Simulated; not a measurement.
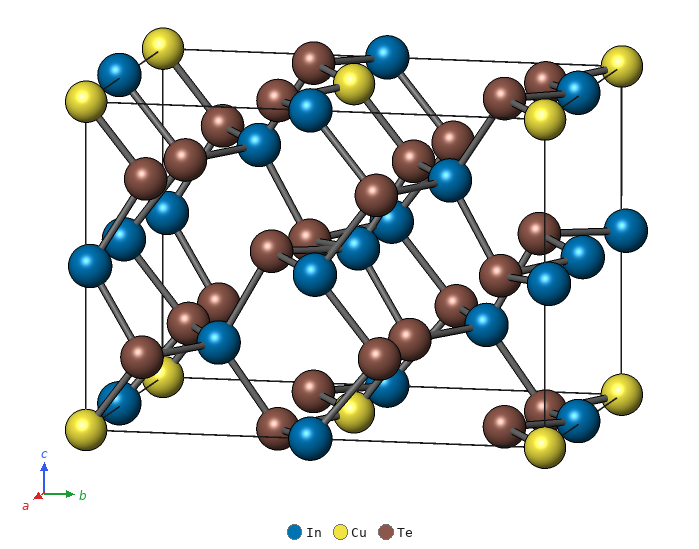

View slightly off an axis, drawn as a ball-and-stick model. The edges of the conventional unit cell are marked.

In5CuTe8, space group C2 (No. 5), a = 8.843 Å, b = 12.527 Å, c = 8.837 Å, α = 90.00°, β = 90.07°, γ = 90.00°. Its origin is a structure listed in the Materials Project. Earlier steps of the study may have refined or changed the cell and positions. The program was used for an electronic-structure calculation on it.

This one geometry was computed with an electronic-structure code (DFT, plane waves, PAW) at five levels of theory: PBE with spin-orbit coupling, r2SCAN, PBE, HSE06 and PBE0. It was relaxed beforehand with r2SCAN.

How does the band gap change with the level of theory?

Answer. PBE with spin-orbit coupling: a gap of 0.11 eV, direct; PBE: a gap of 0.25 eV, direct; r2SCAN: a gap of 0.53 eV, direct; HSE06: a gap of 0.98 eV, direct; PBE0: a gap of 1.62 eV, direct.

Collect the results in a table.

Answer.
| level | cutoff (eV) | k-mesh of the run's cell | gap (eV) | pressure (GPa) |
| --- | --- | --- | --- | --- |
| PBE with spin-orbit coupling | 420 | 4×4×4 | 0.11 | 1.3 |
| r2SCAN | 500 | 4×4×4 | 0.53 | 0.0 |
| PBE | 420 | 4×4×4 | 0.25 | 1.2 |
| HSE06 | 420 | 2×2×2 | 0.98 | 0.0 |
| PBE0 | 420 | 2×2×2 | 1.62 | -0.2 |

Gaps are taken on the k-mesh or band path of each run.

Timing: 5 timed runs behind this (inputs of 14 atoms) needed 13 s to 2.2 min of wall time each (median 17 s), on one NVIDIA H100 GPU, with 2 threads of AMD EPYC 7R13 (Zen 3). Of these: PBE band structure, 13 s; r2SCAN single point, 17 s; HSE06 single point, 2.2 min; PBE0 single point, 2.2 min. The times give a sense of scale, and aren't a controlled comparison. The hosts were shared with other jobs. The program was a development build.
